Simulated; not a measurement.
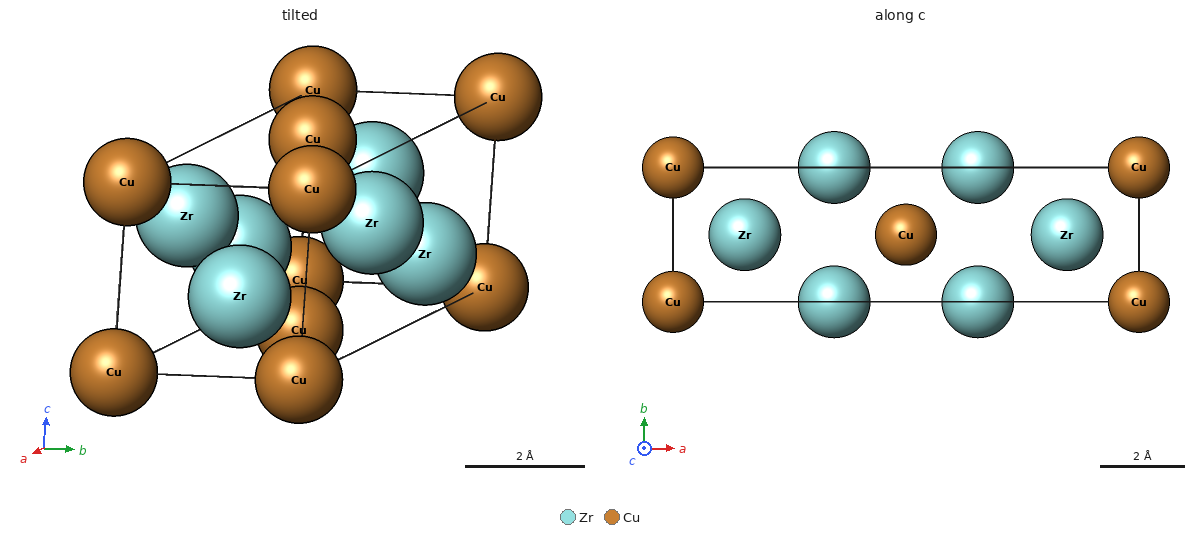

Drawn in the spheres-only manner and seen slightly off an axis and along the c axis. One conventional unit cell is outlined, and atoms on its boundary appear in each equivalent place.

The cell is given by a = 11.600 Å, b = 3.231 Å, c = 3.231 Å, α = 90.00°, β = 105.02°, γ = 90.00°.

Question: Formula?

Answer: Zr2Cu. The cell holds 4 Zr, 2 Cu, counting shared atoms by their share.

Question: What kind of lattice is this?

Answer: Base-centred monoclinic.

Question: Space group?

Answer: C2/m (No. 12), with Zr on 4i and Cu on 2a.

The structure comes from a structure as deposited in the Crystallography Open Database. The cell was then strained or its atoms displaced on purpose. The atoms were relaxed in a fixed cell with DFT PBE, scalar-relativistic, plane waves, PAW.

Timing: the PBE relaxation behind this (6 atoms in its input) took 2.6 min of wall time on one thread (processor not recorded). The program was a development build.
